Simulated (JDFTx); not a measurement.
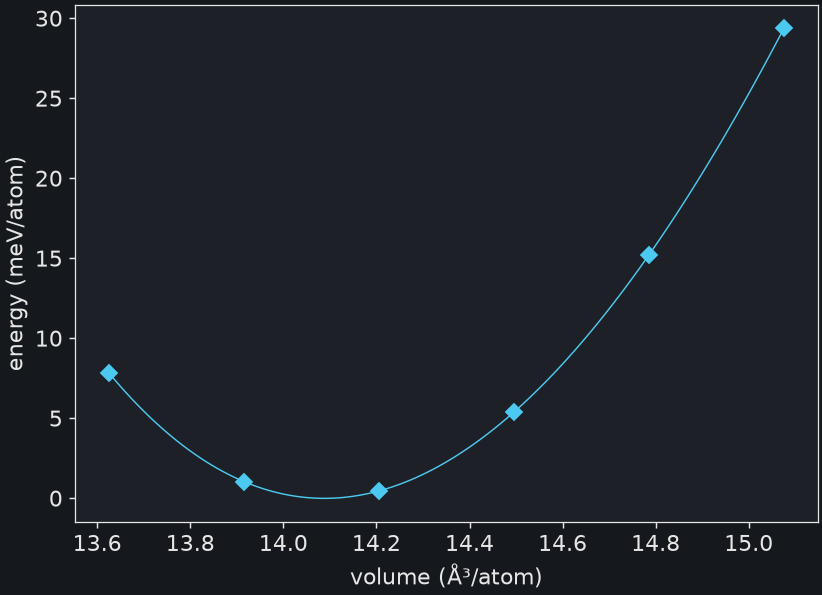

Energy against volume for SnO₂, space group R-3m (No. 166).

A third-order Birch–Murnaghan fit gives V0 = 14.09 Å³/atom, B0 = 155 GPa and B′ = 4.8. The energy is 7.82 meV/atom at volume 13.63 Å³/atom and 29.37 meV/atom at 15.08 Å³/atom; the lowest computed point is at volume 14.21 Å³/atom (0.47 meV/atom), and no other minimum shows.

Method: plane-wave DFT, no spin polarisation; energies at scaled volumes of the given cell, shape and fractions fixed, counted from the fit's minimum, third-order Birch-Murnaghan fit (JDFTx 1.7.0 (patched build)). Level: PBEsol.

```csv
setting,value
k mesh,10×10×10
occupations,Fermi–Dirac
smearing width,0.05 eV
potentials,PseudoDojo SR PBEsol 0.4.1 standard
wave cutoff,1143 eV
density cutoff,9143 eV
```

The given structure:
```cif
data_structure
_symmetry_space_group_name_H-M 'P 1'
_symmetry_Int_Tables_number 1
_cell_length_a 5.1510
_cell_length_b 5.1510
_cell_length_c 5.1510
_cell_angle_alpha 36.594
_cell_angle_beta 36.594
_cell_angle_gamma 36.594
_cell_volume 43.49
loop_
_atom_site_label
_atom_site_type_symbol
_atom_site_fract_x
_atom_site_fract_y
_atom_site_fract_z
_atom_site_occupancy
Sn1 Sn 0.50000 0.50000 0.50000 1
O1 O 0.76283 0.76283 0.76283 1
O2 O 0.23717 0.23717 0.23717 1
```

Keep in mind: the atomic fractions, and in a volume scan the shape, are frozen while scaling, which makes layered, chain and framework solids too stiff.
